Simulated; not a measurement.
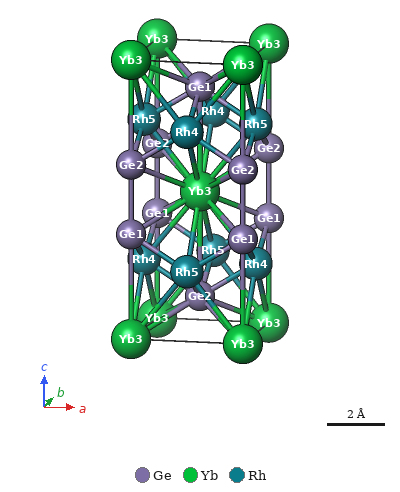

Figure 1. The structure as given in the input (ball-and-stick view of the cell 2 times as large as that of the calculation, set on its symmetry axes, seen slightly off an axis; atoms are numbered from 1 in the order of the input).

**What a change does: geometry relaxation on YbGe2Rh2**

System: YbGe2Rh2 (I4/mmm, 5 atoms in the cell).
Method of run 1: DFT with r2SCAN, PAW plane waves, no spin polarisation.

The structure derives from an entry of the Crystallography Open Database. Text and figures count atoms from 1; the logs count them from 0 in places.

Input file, run 1:
```yaml
crystal:
  lattice:
    - [0.0, 4.028004, 0.0]
    - [4.028004, 0.0, 0.0]
    - [2.014002, 2.014002, -4.990381]
  atoms:
    - { symbol: Ge, position: [0.375, 0.375, 0.25] }
    - { symbol: Ge, position: [0.625, 0.625, 0.75] }
    - { symbol: Yb, position: [0.0, 0.0, 0.0] }
    - { symbol: Rh, position: [0.75, 0.25, 0.5] }
    - { symbol: Rh, position: [0.25, 0.75, 0.5] }
  symmetry: { tolerance: 0.0003 }
kpoints:
  mp_grid: { grid: [5, 5, 5], shift: [0, 0, 0] }
magnetization:
  spin_polarized: false
scf:
  occupations: { method: fermi_dirac }
hamiltonian:
  pseudopotentials: { kind: paw }
  xc: r2scan
basis:
  ecutwfc: 500
output:
  forces: true
  stress: true
  eigenvalues: true
relax:
  max_steps: 40
  cell: {}
```

Command:
```bash
dft run input.yaml --threads 1 --pin off --max-ram 2560MiB --backend cpu --events-out ev --progress --plain --runs-dir out
```

Hardware: 1 thread of Intel Xeon (Granite Rapids), 64 GiB of memory available, shared host.

Output, shortened to warnings, some set-up lines, iterations and results (run 1):
```
Basis set: ecut = 500 eV, 2083 PW (Γ), exchange–correlation on 120×120×180 points (64 copies of the dense FFT grid, shifted against one another)
Symmetry: 16 space group operations
k-points: 18 of 125
Initial density: superposition of atomic densities (neutral atoms: chi_scale 0, normalization atom), corrected by the library's trained network
[...]
SCF iter   1: F=—  HF=-35246.522066 eV  |F-HF|=—  |Δ(HF+E_count)|=         —  Δρ=3.13e-2  dr2=7.04e-1  dr2_τ=4.65e-2  ethr=1.77e-3  ⟨swp⟩=6.6  Hψ=3951  notcnv=0  defer=1
SCF iter   2: F=—  HF=-35250.283843 eV  |F-HF|=—  |Δ(HF+E_count)|=    3.76e0  Δρ=4.23e-1  dr2=1.52e2  dr2_τ=4.92e-1  ethr=8.19e-4  ⟨swp⟩=4.7  Hψ=2333  notcnv=0  defer=35  …
SCF iter   3: F=—  HF=-35246.561441 eV  |F-HF|=—  |Δ(HF+E_count)|=    3.72e0  Δρ=2.63e-2  dr2=4.87e-1  dr2_τ=9.50e-3  ethr=8.19e-4  ⟨swp⟩=3.9  Hψ=2486  notcnv=0  defer=19
SCF iter   4: F=—  HF=-35246.518621 eV  |F-HF|=—  |Δ(HF+E_count)|=   4.28e-2  Δρ=1.27e-2  dr2=1.04e-1  dr2_τ=2.39e-3  ethr=5.67e-4  ⟨swp⟩=1.7  Hψ=1106  notcnv=0  defer=21
SCF iter   5: F=—  HF=-35246.515995 eV  |F-HF|=—  |Δ(HF+E_count)|=   2.63e-3  Δρ=5.57e-3  dr2=2.43e-2  dr2_τ=8.58e-4  ethr=1.21e-4  ⟨swp⟩=2.0  Hψ=1493  notcnv=0  defer=21
[... 79 lines ...]
SCF iter   4: F=—  HF=-35246.781427 eV  |F-HF|=—  |Δ(HF+E_count)|=  1.16e-10  Δρ=7.69e-7  dr2=6.34e-10  dr2_τ=7.60e-11  ethr=3.44e-12  ⟨swp⟩=2.4  Hψ=1684  notcnv=0
SCF iter   5: F=—  HF=-35246.781427 eV  |F-HF|=—  |Δ(HF+E_count)|=  8.00e-11  Δρ=5.59e-7  dr2=3.37e-10  dr2_τ=8.01e-12  ethr=1.00e-12  ⟨swp⟩=1.1  Hψ=938  notcnv=0
SCF iter   6: F=-35246.781427 eV  HF=-35246.781427 eV  |F-HF|=2.18e-11  |Δ(HF+E_count)|=  3.64e-11  Δρ=1.48e-7  dr2=3.57e-11  dr2_τ=1.42e-12  ethr=1.00e-12  ⟨swp⟩=5.1  …
SCF 7 converged in 6 iterations: F = -35246.781427 eV  dr2 = 3.57e-11
relax step   7: F+E_penalty+E_count = -35246.78142682 eV  Δ(F+E_penalty+E_count) = -8.192e-6 eV  max|allowed force component| = 1.594e-4 eV/Å  Δτ_max = 0.0000 Å  P = -0.000 …
basis re-selected at this cell: Δ(F+E_penalty+E_count) = -8.192e-6 eV, ΔP = +0.000 GPa vs the last step (what re-selecting the basis moved, of the pressure what is left beyond the Pulay correction that the steps carried, after the strain that the cell walked since its last selection, with what the …
SCF converged after 6 iterations
Free energy (F): -35246.781427 eV
Harris-Foulkes:  -35246.781427 eV  (|F-HF|=2.18e-11)
Internal energy: -35246.642906 eV  (E = F + TS)
E sigma→0 (E₀):  -35246.712166 eV
Entropy (-TS):   -0.138521 eV (-27.704 meV/atom)
Fermi energy:    16.238145 eV
--- Per-component energies (eV) ---
  E_band       = -384.298008
  E_kinetic    = 1734.029473
  E_local      = -13329.261807  (includes V_loc(G=0)·N_el)
  E_nonlocal   = 2091.372817
  E_hartree    = 5566.676414
  E_xc         = -737.554063
  E_vxc        = -1001.339294  (∫ρ·V_xc dr)
  E_paw        = -18638.580238  (= ΣΔE_a)
  E_vpaw       = -1077.766194  (= ΣTr[D̂ρ^β])
  E_aug_tail   = 0.001281  (compensation charges beyond the density's cutoff)
  E_vtau       = 65.312753  (kinetic-family band-sum trace: ∫τ·v_τ [+ j·A + Jᵃ·Aᵃ] dr)
  E_ewald      = -11931.264540
  E_core_change = -2.062244  (= ΣΔE_core)
  E_smearing   = -0.138521  (= −TS)
  E_closure    = -0.000000  (closes the sum)
  Σ components = -35246.781427   (vs F -35246.781427, Δ=0.00e0)
--- Forces (eV/Å), atoms counted from 1 ---
  atom   1  Ge     0.00000000     0.00000000    -0.00015942
  atom   2  Ge     0.00000000     0.00000000     0.00015942
  atom   3  Yb    -0.00000000     0.00000000     0.00000000
  atom   4  Rh     0.00000000     0.00000000    -0.00000000
  atom   5  Rh     0.00000000     0.00000000     0.00000000
  max |Σ_I F_I| component: 4.16e-17 eV/Å
--- Stress (GPa, compression-positive) ---
        0.001019       0.000000       0.000000
        0.000000       0.001019       0.000000
        0.000000       0.000000      -0.003122
  P = ⅓ Tr σ = -0.0004 GPa (-0.004 kbar)
--- Relaxed structure (5 steps of the walk, 5 accepted, 2 SCFs on fresh bases) ---
  F+E_penalty+E_count = -35246.78142682 eV   max|allowed force component| = 1.594e-4 eV/Å   (the final SCF, on the basis selected at the relaxed cell)
  cell:  # Å, volume = 87.5746 Å³
    - [0.0, 4.126354930927509, 0.0]
    - [4.126354930927509, 0.0, 0.0]
    - [2.0631774654637547, 2.0631774654637547, -5.143339993829082]
[...]
```

The input of run 2 differs as follows (lines with − go, lines with + come):
```diff
-  mp_grid: { grid: [5, 5, 5], shift: [0, 0, 0] }
+  mp_grid: { grid: [8, 8, 8], shift: [0, 0, 0] }
-  ecutwfc: 500
+  ecutwfc: "450 eV"
```

Predict how the results change.

The free energy of run 2 is 0.5 meV per atom lower, the joint effect of these numerical settings. The SCF takes 59 iterations over all geometry steps against 75. The irreducible k-points go from 18 to 59. On the same kind of shared host run 2 took about 1.8 times as long.

Output, shortened to warnings, some set-up lines, iterations and results (run 2):
```
Warning: basis.ecutwfc = 450 eV is below the records' recommended 500 eV, and the density's cutoff is lower with it unless basis.ecutrho_ratio is high enough to keep the records' density cutoff: compare with a run at a higher cutoff
Basis set: ecut = 450 eV, 1701 PW (Γ), exchange–correlation on 120×120×160 points (64 copies of the dense FFT grid, shifted against one another)
Symmetry: 16 space group operations
k-points: 59 of 512
Initial density: superposition of atomic densities (neutral atoms: chi_scale 0, normalization atom), corrected by the library's trained network
[...]
SCF iter   1: F=—  HF=-35246.526389 eV  |F-HF|=—  |Δ(HF+E_count)|=         —  Δρ=3.17e-2  dr2=7.26e-1  dr2_τ=4.71e-2  ethr=1.77e-3  ⟨swp⟩=6.3  Hψ=12930  notcnv=0  defer=13
SCF iter   2: F=—  HF=-35250.365016 eV  |F-HF|=—  |Δ(HF+E_count)|=    3.84e0  Δρ=4.33e-1  dr2=1.59e2  dr2_τ=5.14e-1  ethr=8.44e-4  ⟨swp⟩=5.0  Hψ=7508  notcnv=0  defer=116  …
SCF iter   3: F=—  HF=-35246.565681 eV  |F-HF|=—  |Δ(HF+E_count)|=    3.80e0  Δρ=2.69e-2  dr2=5.13e-1  dr2_τ=9.69e-3  ethr=8.44e-4  ⟨swp⟩=4.0  Hψ=8103  notcnv=0  defer=53
SCF iter   4: F=—  HF=-35246.519529 eV  |F-HF|=—  |Δ(HF+E_count)|=   4.62e-2  Δρ=1.30e-2  dr2=1.11e-1  dr2_τ=2.48e-3  ethr=5.96e-4  ⟨swp⟩=1.9  Hψ=3795  notcnv=0  defer=56
SCF iter   5: F=—  HF=-35246.514521 eV  |F-HF|=—  |Δ(HF+E_count)|=   5.01e-3  Δρ=4.34e-3  dr2=1.58e-2  dr2_τ=7.63e-4  ethr=1.29e-4  ⟨swp⟩=2.6  Hψ=4969  notcnv=0  defer=56
[... 59 lines ...]
SCF iter   9: F=—  HF=-35246.783990 eV  |F-HF|=—  |Δ(HF+E_count)|=   5.57e-9  Δρ=4.75e-7  dr2=2.63e-10  dr2_τ=1.54e-11  ethr=9.99e-12  ⟨swp⟩=1.7  Hψ=3271  notcnv=0
SCF iter  10: F=—  HF=-35246.783990 eV  |F-HF|=—  |Δ(HF+E_count)|=  2.76e-10  Δρ=5.73e-7  dr2=3.36e-10  dr2_τ=3.94e-12  ethr=1.00e-12  ⟨swp⟩=2.2  Hψ=4550  notcnv=0
SCF iter  11: F=-35246.783990 eV  HF=-35246.783990 eV  |F-HF|=0.00e0  |Δ(HF+E_count)|=  7.28e-11  Δρ=7.20e-8  dr2=4.62e-12  dr2_τ=4.86e-14  ethr=1.00e-12  ⟨swp⟩=4.7  Hψ=14594 …
SCF 5 converged in 11 iterations: F = -35246.783990 eV  dr2 = 4.62e-12
relax step   5: F+E_penalty+E_count = -35246.78398978 eV  Δ(F+E_penalty+E_count) = -3.671e-3 eV  max|allowed force component| = 7.790e-3 eV/Å  Δτ_max = 0.0000 Å  P = +0.005 …
basis re-selected at this cell: Δ(F+E_penalty+E_count) = -3.671e-3 eV, ΔP = +0.002 GPa vs the last step (what re-selecting the basis moved, of the pressure what is left beyond the Pulay correction that the steps carried, after the strain that the cell walked since its last selection, with what the …
SCF converged after 11 iterations
Free energy (F): -35246.783990 eV
Harris-Foulkes:  -35246.783990 eV  (|F-HF|=0.00e0)
Internal energy: -35246.649837 eV  (E = F + TS)
E sigma→0 (E₀):  -35246.716913 eV
Entropy (-TS):   -0.134153 eV (-26.831 meV/atom)
Fermi energy:    16.246901 eV
--- Per-component energies (eV) ---
  E_band       = -383.613028
  E_kinetic    = 1734.046780
  E_local      = -13326.775288  (includes V_loc(G=0)·N_el)
  E_nonlocal   = 2091.015746
  E_hartree    = 5565.613629
  E_xc         = -737.563504
  E_vxc        = -1001.346037  (∫ρ·V_xc dr)
  E_paw        = -18638.259734  (= ΣΔE_a)
  E_vpaw       = -1077.091463  (= ΣTr[D̂ρ^β])
  E_aug_tail   = 0.001784  (compensation charges beyond the density's cutoff)
  E_vtau       = 65.308070  (kinetic-family band-sum trace: ∫τ·v_τ [+ j·A + Jᵃ·Aᵃ] dr)
  E_ewald      = -11932.667006
  E_core_change = -2.062244  (= ΣΔE_core)
  E_smearing   = -0.134153  (= −TS)
  E_closure    = 0.000000  (closes the sum)
  Σ components = -35246.783990   (vs F -35246.783990, Δ=0.00e0)
--- Forces (eV/Å), atoms counted from 1 ---
  atom   1  Ge     0.00000000     0.00000000     0.00779016
  atom   2  Ge     0.00000000    -0.00000000    -0.00779016
  atom   3  Yb    -0.00000000     0.00000000     0.00000000
  atom   4  Rh     0.00000000     0.00000000     0.00000000
  atom   5  Rh     0.00000000     0.00000000    -0.00000000
  max |Σ_I F_I| component: 2.76e-30 eV/Å
--- Stress (GPa, compression-positive) ---
        0.026936       0.000000       0.000000
        0.000000       0.026936       0.000000
        0.000000       0.000000      -0.038475
  P = ⅓ Tr σ = 0.0051 GPa (0.051 kbar)
--- Relaxed structure (4 steps of the walk, 4 accepted, 1 SCFs on fresh bases) ---
[...]
```

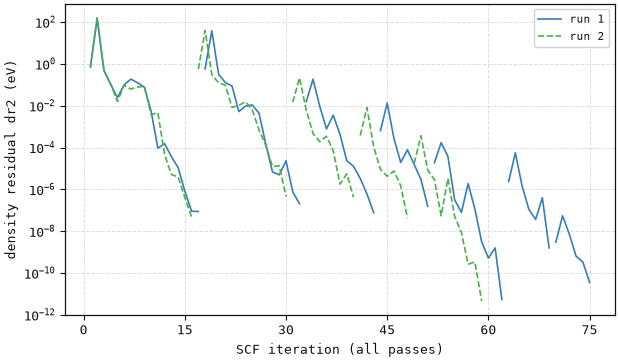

Figure 2. Convergence of the two runs: density residual dr2 against the SCF iteration. A break in a curve parts two SCF passes. Run 1 takes 75 iterations in all, and run 2 takes 59.

The two runs side by side:

| quantity | run 1 | run 2 |
| --- | --- | --- |
| outcome | converged | converged |
| free energy per atom (eV) | −7049.3563 | −7049.3568 |
| energy per atom, smearing taken to zero (eV) | −7049.3424 | −7049.3434 |
| pressure (GPa) | 0.00 | 0.01 |
| largest force (eV/Å) | 0.000 | 0.008 |
| SCF iterations | 75 | 59 |
| irreducible k-points | 18 | 59 |
| wall time (shared host) | 52 s | 94 s |

For run 2: Warnings: the cutoff is below the recommended one.
